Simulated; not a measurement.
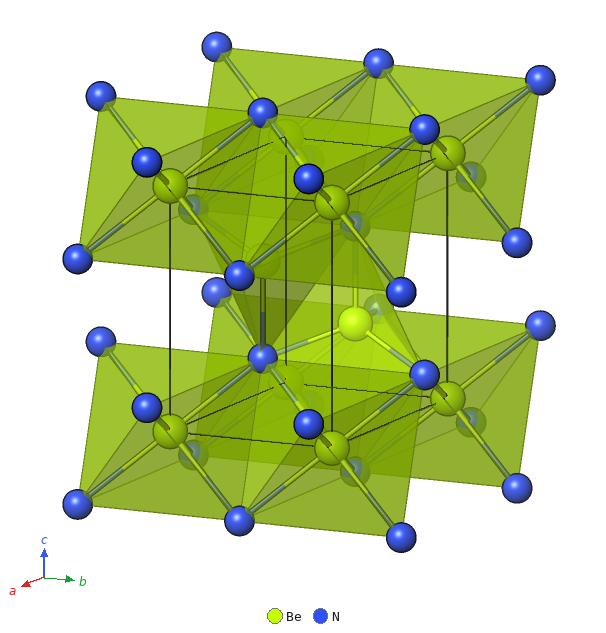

This polyhedral model is shown from a general direction. The parallelepiped is the conventional unit cell. A few atoms beyond the faces are included.

Be₃N₂, space group P-3m1 (No. 164), a = 2.82 Å, b = 2.82 Å, c = 4.55 Å, α = 90.00°, β = 90.00°, γ = 120.00°.

Setup: DFT PBEsol, scalar-relativistic, plane waves, PAW; plane waves to 420 eV, the zone sampled with 9×9×6 points, Gaussian smearing of 0.05 eV, no spin polarisation.

### How large a gap does the method give, if there is one?

An insulator at this level, with a gap of 4.26 eV on the k-mesh (the true edges may lie between mesh points, so the gap can be somewhat smaller).

### Which way would the volume go on relaxing?

The computed pressure is 1.6 GPa (compressed: it would expand). The stress isn't hydrostatic: its largest component is 7.7 GPa in size.

The model was built from a structure listed in the Materials Project. The cell was then strained or its atoms displaced on purpose. An electronic-structure calculation with the program was run on it.

The PBEsol single point behind this (5 atoms in its input) took 0.88 s on one thread (processor not recorded). The program was a development build.
